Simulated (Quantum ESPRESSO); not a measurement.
## TiO2: single-point calculation

- system: TiO2 (P1, 6 atoms in the cell)
- method: Kohn-Sham DFT of a periodic cell, PBE, PseudoDojo 0.4.1 SR PBE standard, no spin polarisation (Quantum ESPRESSO 7.5)

The structure derives from a Materials Project entry.

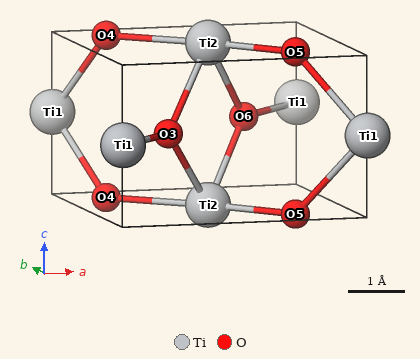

**Figure 1.** The input geometry (ball-and-stick view of the cell of the calculation, seen slightly off an axis; atoms are numbered from 1 in the order of the input).

Summary:

```csv
quantity,value
outcome,converged
space group (tolerance 0.01 Å),P1 (1)
electrons treated,48
free energy,−5039.3789 eV
Fermi energy,10.355 eV
gap on the k-point mesh,1.56 eV
pressure,2.37 GPa
largest force (length of the vector),2.085 eV/Å
hardware,"1 thread of Arm Neoverse V1, 24 GiB of memory available, shared host"
wall time,86 s
peak memory,0.12 GiB
```

Remarks:

Points of doubt noted for this run: coarse mesh.

Input file:
```
&CONTROL
  calculation = 'scf'
  prefix = 'pwscf'
  outdir = './tmp'
  pseudo_dir = './pseudo'
  tprnfor = .true.
  tstress = .true.
  disk_io = 'nowf'
/
&SYSTEM
  ibrav = 0
  nat = 6
  ntyp = 2
  ecutwfc = 84
  nbnd = 33
  occupations = 'smearing'
  smearing = 'mp'
  degauss = 0.00367493
/
&ELECTRONS
  conv_thr = 1.2d-09
  electron_maxstep = 120
  mixing_beta = 0.5
/
ATOMIC_SPECIES
Ti    47.8670 Ti.upf
O     15.9990 O.upf
CELL_PARAMETERS angstrom
   4.5998373239    0.0000000000    0.0000000000
   0.0000000000    4.5998373239    0.0000000000
   0.0000000000    0.0000000000    2.9592135600
ATOMIC_POSITIONS crystal
Ti     0.0048800000    0.0059330000    0.5042600000
Ti     0.4997220000    0.5162390000    0.0025260000
O      0.2800320000    0.3172930000    0.4945660000
O      0.1583440000    0.7757130000    0.0144830000
O      0.7721820000    0.2219970000   -0.0099360000
O      0.7032300000    0.7148930000    0.4941310000
K_POINTS automatic
3 3 4 0 0 0
```

Run as:
```bash
OMP_NUM_THREADS=1 pw.x -in pw.in > pw.out
```

Log:
```
This program is part of the open-source Quantum ESPRESSO suite
     for quantum simulation of materials; please cite
         "P. Giannozzi et al., J. Phys.:Condens. Matter 21 395502 (2009);
         "P. Giannozzi et al., J. Phys.:Condens. Matter 29 465901 (2017);
         "P. Giannozzi et al., J. Chem. Phys. 152 154105 (2020);
          URL
     in publications or presentations arising from this work. More details at

     G-vector sticks info
     --------------------
     sticks:   dense  smooth     PW     G-vecs:    dense   smooth      PW
     Sum        2025    2025    577                43961    43961    6761

     Using Slab Decomposition

     bravais-lattice index     =            0
     lattice parameter (alat)  =       8.6924  a.u.
     unit-cell volume          =     422.5303 (a.u.)^3
     number of atoms/cell      =            6
     number of atomic types    =            2
     number of electrons       =        48.00
     number of Kohn-Sham states=           33
     kinetic-energy cutoff     =      84.0000  Ry
     charge density cutoff     =     336.0000  Ry
     scf convergence threshold =      1.2E-09
     mixing beta               =       0.5000
     number of iterations used =            8  plain     mixing
     Exchange-correlation= PBE
                           (   1   4   3   4   0   0   0)

     celldm(1)=   8.692433  celldm(2)=   0.000000  celldm(3)=   0.000000
     celldm(4)=   0.000000  celldm(5)=   0.000000  celldm(6)=   0.000000

     crystal axes: (cart. coord. in units of alat)
               a(1) = (   1.000000   0.000000   0.000000 )
               a(2) = (   0.000000   1.000000   0.000000 )
               a(3) = (   0.000000   0.000000   0.643330 )

     reciprocal axes: (cart. coord. in units 2 pi/alat)
               b(1) = (  1.000000  0.000000  0.000000 )
               b(2) = (  0.000000  1.000000  0.000000 )
               b(3) = (  0.000000  0.000000  1.554412 )

     PseudoPot. # 1 for Ti read from file:
     Ti.upf
     Pseudo is Norm-conserving + core correction, Zval = 12.0
     Generated using ONCVPSP code by D. R. Hamann
     Using radial grid of 1586 points,  6 beta functions with:
                l(1) =   0
                l(2) =   0
                l(3) =   1
                l(4) =   1
                l(5) =   2
                l(6) =   2

     PseudoPot. # 2 for O  read from file:
     O.upf
     Pseudo is Norm-conserving + core correction, Zval =  6.0
     Generated using ONCVPSP code by D. R. Hamann
     Using radial grid of  936 points,  5 beta functions with:
                l(1) =   0
                l(2) =   0
                l(3) =   1
                l(4) =   1
                l(5) =   2

     atomic species   valence    mass     pseudopotential
     Ti               12.00    47.86700     Ti( 1.00)
     O                 6.00    15.99900     O ( 1.00)

     No symmetry found

   Cartesian axes

     site n.     atom                  positions (alat units)
         1        Ti     tau(   1) = (   0.0048800   0.0059330   0.3244056  )
         2        Ti     tau(   2) = (   0.4997220   0.5162390   0.0016251  )
         3        O      tau(   3) = (   0.2800320   0.3172930   0.3181692  )
         4        O      tau(   4) = (   0.1583440   0.7757130   0.0093173  )
         5        O      tau(   5) = (   0.7721820   0.2219970  -0.0063921  )
         6        O      tau(   6) = (   0.7032300   0.7148930   0.3178893  )

     number of k points=    19  Methfessel-Paxton smearing, width (Ry)=  0.0037
                       cart. coord. in units 2pi/alat
        k(    1) = (   0.0000000   0.0000000   0.0000000), wk =   0.0555556
        k(    2) = (   0.0000000   0.0000000   0.3886030), wk =   0.1111111
        k(    3) = (   0.0000000   0.0000000  -0.7772060), wk =   0.0555556
        k(    4) = (   0.0000000   0.3333333   0.0000000), wk =   0.1111111
        k(    5) = (   0.0000000   0.3333333   0.3886030), wk =   0.1111111
        k(    6) = (   0.0000000   0.3333333  -0.7772060), wk =   0.1111111
        k(    7) = (   0.3333333   0.3333333   0.0000000), wk =   0.1111111
        k(    8) = (   0.3333333   0.3333333   0.3886030), wk =   0.1111111
        k(    9) = (   0.3333333   0.3333333  -0.7772060), wk =   0.1111111
        k(   10) = (   0.3333333   0.0000000   0.0000000), wk =   0.1111111
        k(   11) = (   0.0000000  -0.3333333   0.3886030), wk =   0.1111111
        k(   12) = (   0.3333333   0.0000000  -0.3886030), wk =   0.1111111
        k(   13) = (  -0.3333333   0.0000000  -0.3886030), wk =   0.1111111
        k(   14) = (   0.3333333   0.0000000   0.7772060), wk =   0.1111111
        k(   15) = (  -0.3333333   0.3333333   0.0000000), wk =   0.1111111
        k(   16) = (  -0.3333333  -0.3333333   0.3886030), wk =   0.1111111
        k(   17) = (  -0.3333333   0.3333333  -0.3886030), wk =   0.1111111
        k(   18) = (   0.3333333  -0.3333333  -0.3886030), wk =   0.1111111
        k(   19) = (  -0.3333333   0.3333333   0.7772060), wk =   0.1111111

     Dense  grid:    43961 G-vectors     FFT dimensions: (  54,  54,  36)

     Initial potential from superposition of free atoms

     starting charge      47.9968, renormalised to      48.0000
     Starting wfcs are   36 randomized atomic wfcs

     Self-consistent Calculation

     iteration #  1     ecut=    84.00 Ry     beta= 0.50
     Davidson diagonalization with overlap
     ethr =  1.00E-02,  avg # of iterations =  2.0

     total energy              =    -369.21196576 Ry
     estimated scf accuracy    <       2.86608023 Ry

     iteration #  2     ecut=    84.00 Ry     beta= 0.50
     Davidson diagonalization with overlap
     ethr =  5.97E-03,  avg # of iterations =  4.1

     total energy              =    -367.86187179 Ry
     estimated scf accuracy    <      13.99467896 Ry

     iteration #  3     ecut=    84.00 Ry     beta= 0.50
     Davidson diagonalization with overlap
     ethr =  5.97E-03,  avg # of iterations =  2.8

     total energy              =    -370.42713774 Ry
     estimated scf accuracy    <       0.51984983 Ry

     iteration #  4     ecut=    84.00 Ry     beta= 0.50
     Davidson diagonalization with overlap
     ethr =  1.08E-03,  avg # of iterations =  2.1

     total energy              =    -370.40201425 Ry
     estimated scf accuracy    <       0.27373098 Ry

     iteration #  5     ecut=    84.00 Ry     beta= 0.50
     Davidson diagonalization with overlap
     ethr =  5.70E-04,  avg # of iterations =  1.0

     total energy              =    -370.36782068 Ry
     estimated scf accuracy    <       0.11454112 Ry

     iteration #  6     ecut=    84.00 Ry     beta= 0.50
     Davidson diagonalization with overlap
     ethr =  2.39E-04,  avg # of iterations =  2.0

     total energy              =    -370.38689893 Ry
     estimated scf accuracy    <       0.00194876 Ry

     iteration #  7     ecut=    84.00 Ry     beta= 0.50
     Davidson diagonalization with overlap
     ethr =  4.06E-06,  avg # of iterations =  5.8

     total energy              =    -370.38737132 Ry
     estimated scf accuracy    <       0.00335357 Ry

     iteration #  8     ecut=    84.00 Ry     beta= 0.50
     Davidson diagonalization with overlap
     ethr =  4.06E-06,  avg # of iterations =  1.5

     total energy              =    -370.38745344 Ry
     estimated scf accuracy    <       0.00052390 Ry

     iteration #  9     ecut=    84.00 Ry     beta= 0.50
     Davidson diagonalization with overlap
     ethr =  1.09E-06,  avg # of iterations =  3.2

     total energy              =    -370.38750606 Ry
     estimated scf accuracy    <       0.00007700 Ry

     iteration # 10     ecut=    84.00 Ry     beta= 0.50
     Davidson diagonalization with overlap
     ethr =  1.60E-07,  avg # of iterations =  3.4

     total energy              =    -370.38751473 Ry
     estimated scf accuracy    <       0.00000602 Ry

     iteration # 11     ecut=    84.00 Ry     beta= 0.50
     Davidson diagonalization with overlap
     ethr =  1.25E-08,  avg # of iterations =  3.7

     total energy              =    -370.38751677 Ry
     estimated scf accuracy    <       0.00000671 Ry

     iteration # 12     ecut=    84.00 Ry     beta= 0.50
     Davidson diagonalization with overlap
     ethr =  1.25E-08,  avg # of iterations =  1.0

     total energy              =    -370.38751664 Ry
     estimated scf accuracy    <       0.00000161 Ry

     iteration # 13     ecut=    84.00 Ry     beta= 0.50
     Davidson diagonalization with overlap
     ethr =  3.35E-09,  avg # of iterations =  2.0

     total energy              =    -370.38751681 Ry
     estimated scf accuracy    <       0.00000009 Ry

     iteration # 14     ecut=    84.00 Ry     beta= 0.50
     Davidson diagonalization with overlap
     ethr =  1.79E-10,  avg # of iterations =  4.9

     total energy              =    -370.38751683 Ry
     estimated scf accuracy    <       0.00000002 Ry

     iteration # 15     ecut=    84.00 Ry     beta= 0.50
     Davidson diagonalization with overlap
     ethr =  3.23E-11,  avg # of iterations =  1.9

     End of self-consistent calculation

          k = 0.0000 0.0000 0.0000 (  5521 PWs)   bands (ev):

   -47.8495 -47.6987 -24.1345 -24.1331 -23.9800 -23.9435 -23.9187 -23.8276
    -8.9992  -7.7183  -7.1309  -7.1138   3.4384   3.8634   4.2605   5.5674
     5.6762   6.4948   6.6273   7.1431   8.4461   8.5571   8.5978   9.2953
    10.8534  10.9557  11.6178  11.6550  11.7625  13.6516  13.8340  15.0565
    15.3523

          k = 0.0000 0.0000 0.3886 (  5488 PWs)   bands (ev):

   -47.8306 -47.6799 -24.1836 -24.0992 -24.0734 -24.0353 -23.9395 -23.8904
    -8.4893  -7.5645  -7.3100  -7.2379   4.1178   4.3743   4.6977   5.1698
     5.3040   5.8306   6.7545   7.2034   7.3559   7.7569   7.8221   8.6522
    11.4218  11.5238  11.8243  12.0927  12.4580  13.2446  14.3448  14.7542
    14.9482

          k = 0.0000 0.0000-0.7772 (  5504 PWs)   bands (ev):

   -47.8115 -47.6610 -24.3750 -24.2368 -24.0658 -24.0018 -23.9520 -23.8596
    -7.7913  -7.6128  -7.4881  -7.3390   4.4331   4.6006   5.2370   5.3280
     5.5195   5.8017   6.1311   6.2641   6.7568   6.9453   7.8797   7.9386
    12.1119  12.2717  12.4277  12.4822  12.5768  12.8328  14.3455  14.7406
    14.9588

          k = 0.0000 0.3333 0.0000 (  5470 PWs)   bands (ev):

   -47.8491 -47.6990 -24.1122 -24.1053 -23.9786 -23.9746 -23.9442 -23.8290
    -8.6258  -7.7525  -7.4856  -7.2187   4.0636   4.2503   5.0907   5.6158
     5.7164   5.8147   6.1227   7.2007   7.2198   7.8932   8.3925   8.9115
    11.2143  11.3723  11.9486  12.1478  12.3959  13.1305  14.5011  14.7586
    15.0737

          k = 0.0000 0.3333 0.3886 (  5482 PWs)   bands (ev):

   -47.8303 -47.6800 -24.1892 -24.1092 -24.0581 -24.0115 -23.9545 -23.9025
    -8.2366  -7.6930  -7.4209  -7.2950   4.4191   4.7217   4.9169   5.0243
     5.5678   5.8175   6.1595   6.6796   6.8928   7.7488   8.1847   8.6430
    11.3714  11.7798  12.0497  12.2496  12.6519  12.9246  14.0889  14.3786
    15.3450

          k = 0.0000 0.3333-0.7772 (  5500 PWs)   bands (ev):

   -47.8115 -47.6610 -24.3816 -24.2538 -24.0518 -23.9992 -23.9454 -23.8597
    -7.9497  -7.8606  -7.2256  -7.1498   4.1638   4.3500   4.8683   4.9702
     5.6549   5.7151   6.5024   6.7553   7.3915   7.4810   7.8293   7.9376
    11.4159  11.5077  12.3720  12.4452  12.8698  12.9982  13.9257  14.0844
    15.9282

          k = 0.3333 0.3333 0.0000 (  5502 PWs)   bands (ev):

   -47.8490 -47.6990 -24.1420 -24.1164 -23.9781 -23.9474 -23.9331 -23.8293
    -8.4574  -8.0257  -7.4018  -7.1916   3.7021   4.2076   5.4152   5.4821
     5.7785   6.1508   6.6806   7.2136   7.4364   7.8497   7.9621   8.3621
    10.9255  11.3430  11.7419  12.1298  12.6089  13.0585  14.6551  14.9829
    15.1497

          k = 0.3333 0.3333 0.3886 (  5494 PWs)   bands (ev):

   -47.8303 -47.6800 -24.1837 -24.1113 -24.0795 -24.0153 -23.9376 -23.9005
    -8.1130  -7.7579  -7.4641  -7.3022   4.1677   4.4809   4.7187   4.8311
     5.8370   6.3527   6.5872   6.9070   7.0824   7.6009   7.9655   8.4423
    11.3520  11.6795  11.9119  12.2582  12.5668  12.8284  14.2970  14.7022
    15.2664

          k = 0.3333 0.3333-0.7772 (  5474 PWs)   bands (ev):

   -47.8115 -47.6609 -24.3752 -24.2522 -24.0510 -24.0027 -23.9538 -23.8601
    -7.8747  -7.7574  -7.3479  -7.2004   4.0389   4.4279   4.6490   4.8406
     5.2927   6.0780   6.2753   6.6276   7.5557   7.7890   8.2585   8.3476
    11.3573  11.9070  12.0897  12.3611  12.5315  12.9665  14.0406  14.5449
    15.5939

          k = 0.3333 0.0000 0.0000 (  5470 PWs)   bands (ev):

   -47.8491 -47.6990 -24.1118 -24.1053 -23.9786 -23.9736 -23.9456 -23.8290
    -8.6138  -7.8160  -7.4122  -7.2422   4.0785   4.3330   5.0018   5.5681
     5.8121   5.8729   6.1708   7.1479   7.1854   7.8732   8.2644   8.8946
    11.1859  11.3710  12.0151  12.1834  12.3378  13.1866  14.4843  14.7668
    15.0367

          k = 0.0000-0.3333 0.3886 (  5482 PWs)   bands (ev):

   -47.8303 -47.6800 -24.1912 -24.1087 -24.0587 -24.0106 -23.9531 -23.9026
    -8.2633  -7.6776  -7.4304  -7.2703   4.4449   4.6876   4.8547   4.9825
     5.5775   5.8461   6.2514   6.6852   6.9149   7.7520   8.1764   8.6268
    11.3602  11.7832  11.9753  12.2345  12.6390  12.9980  14.0923  14.3738
    15.1985

          k = 0.3333 0.0000-0.3886 (  5482 PWs)   bands (ev):

   -47.8303 -47.6800 -24.1897 -24.1105 -24.0537 -24.0134 -23.9556 -23.9023
    -8.2259  -7.6893  -7.4389  -7.2927   4.4214   4.7780   4.8773   5.0318
     5.6743   5.7695   6.0767   6.7403   6.8269   7.7710   8.1827   8.6073
    11.3049  11.8077  12.0540  12.2517  12.6516  12.9880  14.1795  14.3054
    15.3048

          k =-0.3333 0.0000-0.3886 (  5482 PWs)   bands (ev):

   -47.8303 -47.6800 -24.1911 -24.1107 -24.0540 -24.0130 -23.9539 -23.9022
    -8.2534  -7.6656  -7.4521  -7.2719   4.3878   4.7653   4.8176   5.0517
     5.6940   5.8212   6.1137   6.7304   6.8196   7.8155   8.1627   8.6042
    11.3039  11.7236  12.1176  12.2058  12.6481  13.0357  14.1221  14.3488
    15.1722

          k = 0.3333 0.0000 0.7772 (  5500 PWs)   bands (ev):

   -47.8115 -47.6610 -24.3820 -24.2538 -24.0493 -24.0014 -23.9459 -23.8592
    -7.9211  -7.8669  -7.2102  -7.1867   4.1530   4.2452   4.8782   4.8901
     5.7420   5.8546   6.4940   6.7895   7.4182   7.5136   7.7855   7.8675
    11.3787  11.6175  12.2999  12.4892  12.8360  13.0055  13.9477  14.0721
    15.9168

          k =-0.3333 0.3333 0.0000 (  5502 PWs)   bands (ev):

   -47.8490 -47.6990 -24.1429 -24.1123 -23.9782 -23.9698 -23.9138 -23.8293
    -8.4504  -8.0535  -7.3969  -7.1714   3.6403   4.2192   5.3333   5.3982
     5.8098   6.2616   6.8515   7.3248   7.5048   7.6929   7.9025   8.3713
    10.9173  11.2725  11.5983  12.2757  12.5072  13.1446  14.6090  14.8071
    15.3539

          k =-0.3333-0.3333 0.3886 (  5494 PWs)   bands (ev):

   -47.8303 -47.6800 -24.1836 -24.1110 -24.0799 -24.0154 -23.9377 -23.9003
    -8.1130  -7.7568  -7.4663  -7.3015   4.1799   4.5101   4.6917   4.8309
     5.8290   6.3574   6.5744   6.8836   7.0996   7.6212   7.9508   8.4317
    11.3377  11.7952  11.8827  12.2038  12.5264  12.8652  14.2555  14.7513
    15.2434

          k =-0.3333 0.3333-0.3886 (  5494 PWs)   bands (ev):

   -47.8303 -47.6800 -24.1887 -24.1040 -24.0637 -24.0301 -23.9532 -23.8883
    -8.0935  -7.7935  -7.3979  -7.3542   4.1770   4.4864   4.7506   4.8706
     5.7839   6.2732   6.4298   6.9226   7.2614   7.6406   8.0267   8.3719
    11.4068  11.7091  11.8771  12.2534  12.4325  12.8549  14.1850  14.9518
    15.0739

          k = 0.3333-0.3333-0.3886 (  5494 PWs)   bands (ev):

   -47.8303 -47.6800 -24.1903 -24.1042 -24.0651 -24.0287 -23.9514 -23.8882
    -8.0876  -7.8388  -7.3905  -7.3171   4.1749   4.4575   4.6992   4.8060
     5.8792   6.2905   6.4642   6.9407   7.3834   7.5281   8.0150   8.3511
    11.3912  11.7258  11.8322  12.2979  12.5068  12.8339  14.1505  14.9545
    15.1926

          k =-0.3333 0.3333 0.7772 (  5474 PWs)   bands (ev):

   -47.8115 -47.6609 -24.3809 -24.2379 -24.0675 -24.0014 -23.9466 -23.8609
    -7.9239  -7.6007  -7.4886  -7.1696   4.0885   4.4607   4.6751   4.7794
     5.2578   6.0701   6.3111   6.5600   7.5075   7.8412   8.2601   8.3112
    11.4914  11.9264  12.1493  12.4615  12.4857  12.7714  13.9606  14.9291
    15.1862

     the Fermi energy is    10.3553 ev

!    total energy              =    -370.38751684 Ry
     estimated scf accuracy    <          1.7E-10 Ry
     smearing contrib. (-TS)   =       0.00000000 Ry
     internal energy E=F+TS    =    -370.38751684 Ry

     The total energy is F=E-TS. E is the sum of the following terms:
     one-electron contribution =    -121.60869905 Ry
     hartree contribution      =      84.58653207 Ry
     xc contribution           =     -68.28542236 Ry
     ewald contribution        =    -265.07992750 Ry

     convergence has been achieved in  15 iterations

     Forces acting on atoms (cartesian axes, Ry/au):

     atom    1 type  1   force =    -0.01564015    0.01704689    0.00592371
     atom    2 type  1   force =     0.01118012   -0.01420454    0.00078300
     atom    3 type  2   force =     0.02086281   -0.00884654    0.00257669
     atom    4 type  2   force =     0.00675354    0.07865147   -0.01851597
     atom    5 type  2   force =     0.04965481   -0.05235868    0.00511592
     atom    6 type  2   force =    -0.07281113   -0.02028860    0.00411664

     Total force =     0.137679     Total SCF correction =     0.000012

     Computing stress (Cartesian axis) and pressure

          total   stress  (Ry/bohr**3)                   (kbar)     P=       23.69
   0.00022630  -0.00005659  -0.00003805           33.29       -8.33       -5.60
  -0.00005659   0.00004726   0.00003206           -8.33        6.95        4.72
  -0.00003805   0.00003206   0.00020952           -5.60        4.72       30.82

=------------------------------------------------------------------------------=
   JOB DONE.
=------------------------------------------------------------------------------=
```

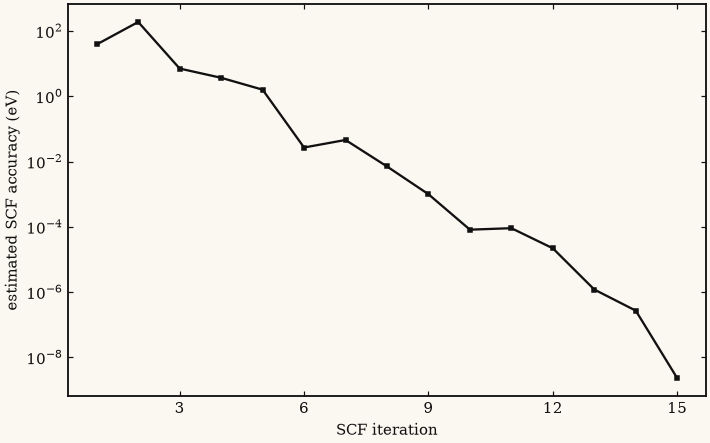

**Figure 2.** Convergence of the self-consistent field: estimated SCF accuracy against the iteration. The field takes 15 iterations in all.

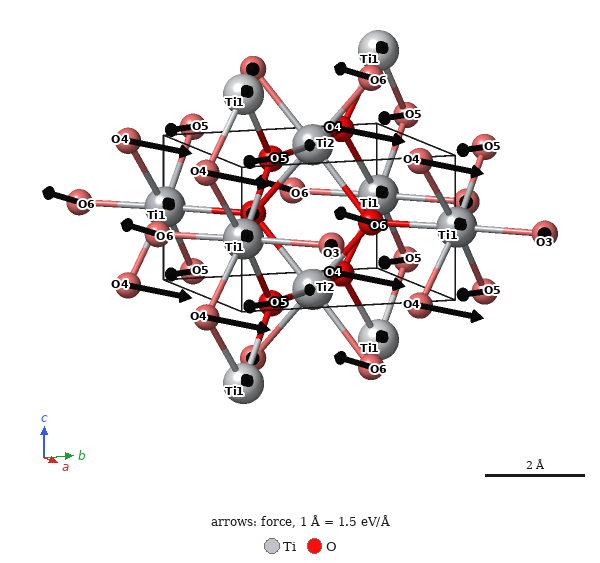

**Figure 3.** Forces on the atoms as black arrows (ball-and-stick view of the cell of the calculation, seen slightly off an axis; neighbours outside the cell are drawn fainter; atoms are numbered from 1 in the order of the input). The largest act on O4 (2.08 eV/Å); O6 (1.95 eV/Å); O5 (1.86 eV/Å). The geometry is not a stationary point of this energy.
